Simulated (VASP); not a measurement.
**Geometry relaxation of Se (part 2 of 3)**

The same run, continued: Se (1 atom in the cell); Kohn-Sham DFT of a periodic cell, PBE, VASP PAW PBE potentials, recommended, no spin polarisation (VASP 6.6.1); cutoff 520 eV, 9×9×9 k-mesh, Gaussian smearing of 0.02 eV. The structure derives from an entry of the Crystallography Open Database.

Geometry of the input (Å; fractional positions):
```
1.9250  1.1114  0.8817
-1.9250  1.1114  0.8817
0.0000  -2.2228  0.8817
Se 0.0000  0.0000  0.0000
```

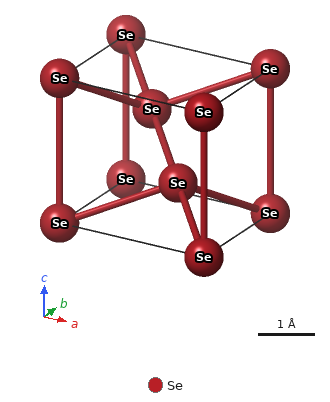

Fig. 1: The starting structure (ball-and-stick view of the cell 3 times as large as that of the calculation, set on its symmetry axes, seen slightly off an axis).

**Parts of OUTCAR, continued**
```
  direct lattice vectors                    reciprocal lattice vectors
     1.925000000  1.111399270  0.881666670     0.259740260  0.149961109  0.378071832
    -1.925000000  1.111399270  0.881666670    -0.259740260  0.149961109  0.378071832
     0.000000000 -2.222798540  0.881666670     0.000000000 -0.299922217  0.378071832

  length of vectors
     2.391269423  2.391269423  2.391269426     0.482588486  0.482588486  0.482588486

  position of ions in fractional coordinates (direct lattice)
     0.000000000  0.000000000  0.000000000

  ion indices of the primitive-cell ions
   primitive index   ion index
                 1           1

----------------------------------------------------------------------------------------

 KPOINTS: regular mesh

Automatic generation of k-mesh.
 Grid dimensions read from file:
 generate k-points for:    9    9    9

 Generating k-lattice:

  Cartesian coordinates                     Fractional coordinates (reciprocal lattice)
     0.028860029  0.016662345  0.042007981     0.111111111  0.000000000  0.000000000
    -0.028860029  0.016662345  0.042007981     0.000000000  0.111111111  0.000000000
     0.000000000 -0.033324691  0.042007981     0.000000000  0.000000000  0.111111111

  Length of vectors
     0.053620943  0.053620943  0.053620943

  Shift w.r.t. Gamma in fractional coordinates (k-lattice)
     0.000000000  0.000000000  0.000000000

 Subroutine IBZKPT returns following result:
 ===========================================

 Found     85 irreducible k-points:

 Following reciprocal coordinates:
            Coordinates               Weight
  0.000000  0.000000  0.000000      1.000000
  0.111111 -0.000000  0.000000      6.000000
  0.222222 -0.000000  0.000000      6.000000
  0.333333 -0.000000  0.000000      6.000000
  0.444444 -0.000000  0.000000      6.000000
  0.111111  0.111111  0.000000      6.000000
  0.222222  0.111111  0.000000     12.000000
  0.333333  0.111111  0.000000     12.000000
  0.444444  0.111111  0.000000     12.000000
 -0.444444  0.111111 -0.000000     12.000000
 -0.333333  0.111111 -0.000000     12.000000
 -0.222222  0.111111  0.000000     12.000000
 -0.111111  0.111111  0.000000      6.000000
  0.222222  0.222222  0.000000      6.000000
  0.333333  0.222222  0.000000     12.000000
  0.444444  0.222222  0.000000     12.000000
 -0.444444  0.222222 -0.000000     12.000000
 -0.333333  0.222222 -0.000000     12.000000
 -0.222222  0.222222  0.000000      6.000000
  0.333333  0.333333  0.000000      6.000000
  0.444444  0.333333  0.000000     12.000000
 -0.444444  0.333333 -0.000000     12.000000
 -0.333333  0.333333  0.000000      6.000000
  0.444444  0.444444  0.000000      6.000000
 [... further k-points ...]
   k-points           NKPTS =     85   k-points in BZ     NKDIM =     85   number of bands    NBANDS=      7
   number of dos      NEDOS =    301   number of ions     NIONS =      1
   total plane-waves  NPLWV =   5832
   dimension x,y,z NGX =    18 NGY =   18 NGZ =   18
   dimension x,y,z NGXF=    36 NGYF=   36 NGZF=   36
   ions per type =               1
   NGX,Y,Z   is equivalent  to a cutoff of  12.51, 12.51, 12.51 a.u.
   NGXF,Y,Z  is equivalent  to a cutoff of  25.03, 25.03, 25.03 a.u.
 SYSTEM =  unknown system
   PREC   = accura    normal or accurate (medium, high low for compatibility)
   ISTART =      0    job   : 0-new  1-cont  2-samecut
   ICHARG =      2    charge: 1-file 2-atom 10-const
   ISPIN  =      1    spin polarized calculation?
   LNONCOLLINEAR =      F non collinear calculations
   LSORBIT =      F    spin-orbit coupling
   LASPH  =      T    aspherical Exc in radial PAW
   ENCUT  =  520.0 eV  38.22 Ry    6.18 a.u.   4.45  4.45  4.45*2*pi/ulx,y,z
   NELM   =    100;   NELMIN=  2; NELMDL= -5     # of ELM steps
   EDIFF  = 0.1E-06   stopping-criterion for ELM
   LREAL  =      F    real-space projection
   EDIFFG = -.2E-02   stopping-criterion for IOM
   NSW    =     80    number of steps for IOM
   IBRION =      2    ionic relax: 0-MD 1-quasi-New 2-CG
   NFREE  =      1    steps in history (QN), initial steepest desc. (CG)
   ISIF   =      3    stress and relaxation
   ISYM   =      2    0-nonsym 1-usesym 2-fastsym
   POTIM  = 0.5000    time-step for ionic-motion
   TEBEG  =    0.0;   TEEND  =   0.0 temperature during run
   PSTRESS= 1100.0 pullay stress
   NELECT =       6.0000    total number of electrons
   NUPDOWN=      -1.0000    fix difference up-down
   EMIN   =  10.00;   EMAX   =-10.00  energy-range for DOS
   EFERMI =   0.00;   METHOD = LEGACY
   ISMEAR =     0;   SIGMA  =   0.02  broadening in eV -4-tet -1-fermi 0-gaus
   EFERMI_NEDOS =   21; number of points for ismear=-14 and -15
   IALGO  =     68    algorithm
   IMIX   =      4    mixing-type and parameters
     AMIX     =   0.40;   BMIX     =  1.00
     AMIX_MAG =   1.60;   BMIX_MAG =  1.00
  volume/ion in A,a.u.               =      11.32        76.38
  Fermi-wavevector in a.u.,A,eV,Ry     =   1.324971  2.503832 23.885687  1.755548
  Thomas-Fermi vector in A             =   2.454466
   LORBIT       =      0    0 simple, 1 ext, 2 COOP (PROOUT), +10 PAW based schemes
   GGA     = PE    functional components
   LHFCALC =     F    Hartree Fock is set to
   AEXX    =    0.0000 exact exchange contribution
   IVDW    =     0    specifies the selected vdW correction
   LEPSILON=     F    determine dielectric tensor
   LRPA    =     F    only Hartree local field effects (RPA)
 conjugate gradient relaxation of ions
 non-spin polarized calculation
 RMM-DIIS sequential band-by-band and
 Gauss-broadening in eV      SIGMA  =   0.02
  energy-cutoff  :      520.00
  volume of cell :       11.32
 maximum number of plane-waves:       319
 NGX is ok and might be reduce to    18
   NGX =  9   NGY =  9   NGZ =  9

--------------------------------------- Ionic step        1  -------------------------------------------

 number of electron       6.0000000 magnetization

 Free energy of the ion-electron system (eV)
  ---------------------------------------------------
  ext. energy  EPLUGINS =         0.00000000
  ---------------------------------------------------
  free energy    TOTEN  =        -0.23470616 eV

  energy without entropy =       -0.23450085  energy(sigma->0) =       -0.23460351

------------------------ aborting loop because EDIFF is reached ----------------------------------------

  FORCE on cell =-STRESS in cart. coord.  units (eV):
  Direction    XX          YY          ZZ          XY          YZ          ZX
  --------------------------------------------------------------------------------------
  -------------------------------------------------------------------------------------
  Total       11.1951158     11.1951158     11.6296264      0.0000000     -0.0000000      0.0000000
  in kB     1584.8299013   1584.8299064   1646.3411467      0.0000000     -0.0000000      0.0000000
  external PRESSURE =     505.3336515 kB  Pullay stress =    1100.0000000 kB

 VOLUME and BASIS-vectors are now :
 -----------------------------------------------------------------------------
  energy-cutoff  :      520.00
  volume of cell :       11.32
      direct lattice vectors                 reciprocal lattice vectors
     1.925000000  1.111399270  0.881666670     0.259740260  0.149961109  0.378071832
    -1.925000000  1.111399270  0.881666670    -0.259740260  0.149961109  0.378071832
     0.000000000 -2.222798540  0.881666670     0.000000000 -0.299922217  0.378071832

 POSITION                                       TOTAL-FORCE (eV/Angst)
 -----------------------------------------------------------------------------------
      0.00000      0.00000      0.00000         0.000000      0.000000      0.000000
 -----------------------------------------------------------------------------------
    total drift:                               -0.000000      0.000000      0.000000

  FREE ENERGIE OF THE ION-ELECTRON SYSTEM (eV)
  ---------------------------------------------------
  free  energy   TOTEN  =        -0.2347061636 eV

  energy  without entropy=       -0.2345008464  energy(sigma->0) =       -0.23460351

  enthalpy is  TOTEN    =         7.5356087022 eV   P V=        7.7703148658

--------------------------------------- Ionic step        2  -------------------------------------------

 number of electron       6.0000000 magnetization

 E-fermi :   6.8931     XC(G=0): -11.0883     alpha+bet :-11.7799

 val. band max:        6.8885928196   @ k =  -0.3333  -0.4444   0.2222
 cond. band min:       6.9037619714   @ k =  -0.2222   0.1111   0.1111
 fundamental gap:      0.0151691517
 Fermi energy:         6.8931396992

 k-point     1 :       0.0000    0.0000    0.0000
  band No.  band energies     occupation
      1     -10.3102      2.00000
      2       9.3692      0.00000
      3      10.8428      0.00000
      4      10.8428      0.00000
      5      18.2477      0.00000
      6      18.2477      0.00000
      7      18.4054      0.00000

 k-point     2 :       0.1111   -0.0000    0.0000
  band No.  band energies     occupation
      1     -10.0455      2.00000
      2       8.0431      0.00000
      3       9.9024      0.00000
      4      10.6986      0.00000
      5      17.8897      0.00000
      6      18.3236      0.00000
      7      19.6414      0.00000

 k-point     3 :       0.2222   -0.0000    0.0000
  band No.  band energies     occupation
      1      -9.2742      2.00000
      2       4.8552      2.00000
      3       8.9723      0.00000
      4      10.3669      0.00000
      5      16.9517      0.00000
      6      16.9567      0.00000
      7      21.8026      0.00000

 k-point     4 :       0.3333   -0.0000    0.0000
  band No.  band energies     occupation
      1      -8.1020      2.00000
      2       1.7132      2.00000
      3       8.2697      0.00000
      4      10.0373      0.00000
      5      15.6222      0.00000
      6      15.9803      0.00000
      7      23.9137      0.00000

 k-point     5 :       0.4444   -0.0000    0.0000
  band No.  band energies     occupation
      1      -6.9440      2.00000
      2      -0.4862      2.00000
      3       7.8896      0.00000
      4       9.8447      0.00000
      5      14.9173      0.00000
      6      15.4137      0.00000
      7      25.6173      0.00000

 [... the levels of 18 k-points are left out ...]

 k-point    24 :       0.4444    0.4444    0.0000
  band No.  band energies     occupation
      1      -5.4941      2.00000
      2      -0.3363      2.00000
      3       4.5750      2.00000
      4       9.5102      0.00000
      5      13.9770      0.00000
      6      16.4476      0.00000
      7      23.3696      0.00000

 [... further k-points ...]

------------------------ aborting loop because EDIFF is reached ----------------------------------------

  FORCE on cell =-STRESS in cart. coord.  units (eV):
  Direction    XX          YY          ZZ          XY          YZ          ZX
  --------------------------------------------------------------------------------------
  -------------------------------------------------------------------------------------
  Total        1.0917211      1.0917211      1.9018141      0.0000000      0.0000000     -0.0000000
  in kB       95.9614850     95.9614856    167.1680662      0.0000000      0.0000000     -0.0000000
  external PRESSURE =    -980.3029877 kB  Pullay stress =    1100.0000000 kB

 VOLUME and BASIS-vectors are now :
 -----------------------------------------------------------------------------
  energy-cutoff  :      520.00
  volume of cell :       18.23
      direct lattice vectors                 reciprocal lattice vectors
     2.243051359  1.295026310  1.045818398     0.222910634  0.128697514  0.318729651
    -2.243051359  1.295026310  1.045818398    -0.222910634  0.128697514  0.318729651
     0.000000000 -2.590052620  1.045818398     0.000000000 -0.257395028  0.318729651

 POSITION                                       TOTAL-FORCE (eV/Angst)
 -----------------------------------------------------------------------------------
      0.00000     -2.59005      1.04582        -0.000000     -0.000000     -0.000000
 -----------------------------------------------------------------------------------
    total drift:                               -0.000000     -0.000000      0.000000

  FREE ENERGIE OF THE ION-ELECTRON SYSTEM (eV)
  ---------------------------------------------------
  free  energy   TOTEN  =        -2.8794513790 eV

  energy  without entropy=       -2.8791323493  energy(sigma->0) =       -2.87929186

  enthalpy is  TOTEN    =         9.6348739266 eV   P V=       12.5143253056

--------------------------------------- Ionic step        3  -------------------------------------------

 number of electron       5.9999999 magnetization

------------------------ aborting loop because EDIFF is reached ----------------------------------------

  FORCE on cell =-STRESS in cart. coord.  units (eV):
  Direction    XX          YY          ZZ          XY          YZ          ZX
  --------------------------------------------------------------------------------------
  -------------------------------------------------------------------------------------
  Total        7.9595681      7.9595681      8.1930725      0.0000000     -0.0000000      0.0000000
  in kB     1006.3381641   1006.3381681   1035.8604167      0.0000000     -0.0000000      0.0000000
  external PRESSURE =     -83.8210837 kB  Pullay stress =    1100.0000000 kB

 VOLUME and BASIS-vectors are now :
 -----------------------------------------------------------------------------
  energy-cutoff  :      520.00
  volume of cell :       12.67
      direct lattice vectors                 reciprocal lattice vectors
     1.995933259  1.152352606  0.918276534     0.250509378  0.144631657  0.362998858
    -1.995933259  1.152352606  0.918276534    -0.250509378  0.144631657  0.362998858
     0.000000000 -2.304705213  0.918276534     0.000000000 -0.289263314  0.362998858

 POSITION                                       TOTAL-FORCE (eV/Angst)
 -----------------------------------------------------------------------------------
      0.00000      0.00000      0.00000         0.000000      0.000000      0.000000
 -----------------------------------------------------------------------------------
    total drift:                               -0.000000      0.000000      0.000000

  FREE ENERGIE OF THE ION-ELECTRON SYSTEM (eV)
  ---------------------------------------------------
  free  energy   TOTEN  =        -1.3236027327 eV

  energy  without entropy=       -1.3234621501  energy(sigma->0) =       -1.32353244
```

The PBE cell relaxation behind this took 36 s of wall time on one MPI rank of Intel Xeon Platinum 8488C (Sapphire Rapids). Launch command: `mpirun -np 1 vasp_std > vasp.out`. The host was shared with other jobs.
